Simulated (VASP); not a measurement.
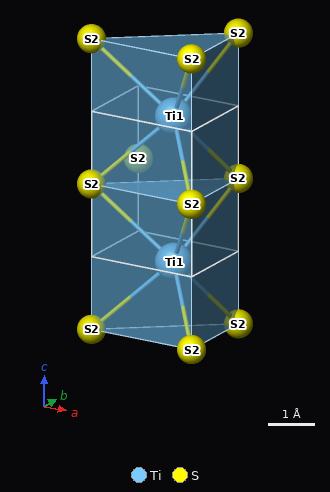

Fig. 1: The structure as given in the input (polyhedral view of the cell of the calculation, seen slightly off an axis; polyhedra are completed across the faces of the cell; atoms are numbered from 1 in the order of the input).

# TiS: a changed input and its effect

System: TiS (P-6m2, 2 atoms in the cell).
Method of run A: Kohn-Sham DFT of a periodic cell, PBEsol, VASP PAW PBE potentials, recommended, no spin polarisation (VASP 6.6.1).

The structure derives from a Materials Project entry. 

## INCAR, run A
```
SYSTEM = TiS
PREC = Accurate
ENCUT = 600
EDIFF = 1E-6
ISMEAR = -1
SIGMA = 0.05
LREAL = .FALSE.
LASPH = .TRUE.
NELM = 80
ALGO = Normal
ISIF = 3
LWAVE = .FALSE.
LCHARG = .FALSE.
GGA = PS
IBRION = 2
NSW = 60
EDIFFG = -0.005
PSTRESS = 0
```

## KPOINTS, run A
```
Automatic mesh
0
G
  9 9 8
  0 0 0
```

## POSCAR, run A
```
TiS
1.0
    3.2671707815      0.0000000000      0.0000000000
   -1.6335853908      2.8294528953      0.0000000000
    0.0000000000      0.0000000000      3.2170621100
Ti S
1 1
Direct
    0.6666666667      0.3333333333      0.0000000000
    0.0000000000      0.0000000000      0.5000000000
```

Command:
```bash
cat potpaw_PBE.64/Ti_sv/POTCAR potpaw_PBE.64/S/POTCAR > POTCAR
mpirun -np 1 vasp_std > vasp.out
```

Hardware: 1 thread of Intel Xeon (Emerald Rapids), 360 GiB of memory available, shared host.

## OSZICAR and lines of OUTCAR (run A)
```
N       E                     dE             d eps       ncg     rms          rms(c)
DAV:   1     0.161431465569E+03    0.16143E+03   -0.10501E+04  1560   0.172E+03
DAV:   2    -0.133141493233E+01   -0.16276E+03   -0.15898E+03  1600   0.418E+02
DAV:   3    -0.172209128928E+02   -0.15889E+02   -0.15745E+02  2932   0.115E+02
DAV:   4    -0.178120870525E+02   -0.59117E+00   -0.59070E+00  1867   0.198E+01
DAV:   5    -0.178405834005E+02   -0.28496E-01   -0.28493E-01  2452   0.379E+00    0.128E+01
DAV:   6    -0.160257202350E+02    0.18149E+01   -0.98090E+00  2251   0.392E+01    0.504E+00
DAV:   7    -0.159780420753E+02    0.47678E-01   -0.52696E-01  1837   0.938E+00    0.320E+00
[...]
DAV:   2    -0.159843498195E+02    0.13344E-05   -0.64739E-06  1587   0.281E-02    0.515E-03
DAV:   3    -0.159843492207E+02    0.59878E-06   -0.10155E-06   915   0.924E-03
   8 F= -.15984349E+02 E0= -.15982971E+02  d E =-.201041E-03
       N       E                     dE             d eps       ncg     rms          rms(c)
DAV:   1    -0.159844459133E+02   -0.96094E-04   -0.22724E-03  1790   0.699E-01    0.902E-02
DAV:   2    -0.159843594937E+02    0.86420E-04   -0.45043E-04  2002   0.307E-01    0.232E-02
DAV:   3    -0.159843493709E+02    0.10123E-04   -0.37167E-05  1923   0.607E-02    0.820E-03
DAV:   4    -0.159843493611E+02    0.97730E-08   -0.15551E-05  1963   0.327E-02    0.644E-03
DAV:   5    -0.159843497602E+02   -0.39915E-06   -0.11205E-06  1099   0.914E-03
   9 F= -.15984350E+02 E0= -.15982971E+02  d E =-.539521E-06
[... from OUTCAR:]
  free energy    TOTEN  =       -15.98434976 eV
  energy without entropy =      -15.98159205  energy(sigma->0) =      -15.98297090
 E-fermi :  10.1756     XC(G=0): -12.0621     alpha+bet :-16.9315
  free  energy   TOTEN  =       -15.9843497602 eV
  energy  without entropy=      -15.9815920467  energy(sigma->0) =      -15.98297090
```

The input of run B differs as follows (lines with − go, lines with + come):
```diff
+EDIFFG = -0.001
+NELECT = 18.5
-EDIFFG = -0.005
-Automatic mesh
+k-points
-  9 9 8
+  2 2 2
```

Predict how the results change.

The total energies belong to different systems, so their difference says nothing on which is more stable or more accurate. The volume per atom goes from 14.34 to 18.61 Å³. A charged cell is computed with a uniform neutralising background, so its energy and pressure depend on the cell and aren't those of a real crystal. The SCF takes 79 iterations over all geometry steps against 59. The irreducible k-points go from 60 to 4. On the same kind of shared host run B took about 0.39 times as long.

## OSZICAR and lines of OUTCAR (run B)
```
N       E                     dE             d eps       ncg     rms          rms(c)
DAV:   1     0.184727628254E+03    0.18473E+03   -0.11176E+04   104   0.178E+03
DAV:   2     0.556724093461E+01   -0.17916E+03   -0.17442E+03   114   0.451E+02
DAV:   3    -0.106390071944E+02   -0.16206E+02   -0.16054E+02   172   0.119E+02
DAV:   4    -0.119131401847E+02   -0.12741E+01   -0.12721E+01   127   0.245E+01
DAV:   5    -0.119416143975E+02   -0.28474E-01   -0.28474E-01   153   0.384E+00    0.126E+01
DAV:   6    -0.106752719913E+02    0.12663E+01   -0.76398E+00   158   0.331E+01    0.504E+00
DAV:   7    -0.106295627740E+02    0.45709E-01   -0.51314E-01   132   0.870E+00    0.364E+00
[...]
DAV:   2    -0.111748868359E+02    0.43924E-04   -0.28869E-04   133   0.217E-01    0.150E-02
DAV:   3    -0.111748803110E+02    0.65250E-05   -0.24960E-05   130   0.481E-02    0.614E-03
DAV:   4    -0.111748800334E+02    0.27758E-06   -0.79928E-06   124   0.241E-02
   8 F= -.11174880E+02 E0= -.11162857E+02  d E =-.113062E-03
       N       E                     dE             d eps       ncg     rms          rms(c)
DAV:   1    -0.111749038857E+02   -0.23575E-04   -0.58014E-04   119   0.327E-01    0.399E-02
DAV:   2    -0.111748819654E+02    0.21920E-04   -0.14577E-04   133   0.154E-01    0.101E-02
DAV:   3    -0.111748790837E+02    0.28817E-05   -0.12467E-05   135   0.333E-02    0.364E-03
DAV:   4    -0.111748792706E+02   -0.18692E-06   -0.46251E-06   124   0.170E-02
   9 F= -.11174879E+02 E0= -.11162856E+02  d E =-.112299E-03
[... from OUTCAR:]
  free energy    TOTEN  =       -11.17487927 eV
  energy without entropy =      -11.15083230  energy(sigma->0) =      -11.16285578
 E-fermi :   8.0947     XC(G=0): -10.9482     alpha+bet :-13.1218
  free  energy   TOTEN  =       -11.1748792706 eV
  energy  without entropy=      -11.1508322972  energy(sigma->0) =      -11.16285578
```

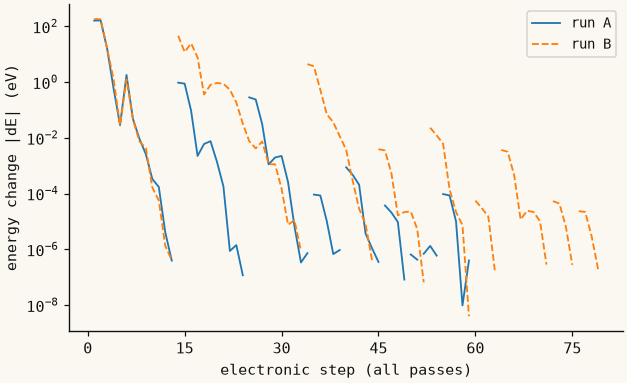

Fig. 2: Convergence of the two runs: energy change |dE| against the electronic step. A break in a curve parts two SCF passes. Run A takes 59 steps in all, and run B takes 79.

## The two runs side by side

| quantity | run A | run B |
| --- | --- | --- |
| outcome | converged | converged |
| free energy per atom (eV) | −7.9922 | −5.5874 |
| energy per atom, smearing taken to zero (eV) | −7.9915 | −5.5814 |
| gap on the mesh (eV) | 0.00 | 0.00 |
| pressure (GPa) | 0.01 | 0.01 |
| volume per atom (Å³) | 14.34 | 18.61 |
| largest force (eV/Å) | 0.000 | 0.000 |
| SCF iterations | 59 | 79 |
| irreducible k-points | 60 | 4 |

For run B: The settings depart from the standard set-up of this series, which can bear on the numbers. The volume changed by more than 5 % on the plane waves of the start, so the result carries a basis error; a second relaxation from the end is advised.

Timing: of two timed runs behind this (PBEsol cell relaxation; inputs of 2 atoms), the shorter took 31 s of wall time and the longer 79 s, on one MPI rank of Intel Xeon Platinum 8559C (Emerald Rapids). The machines were shared, so the times are rough.
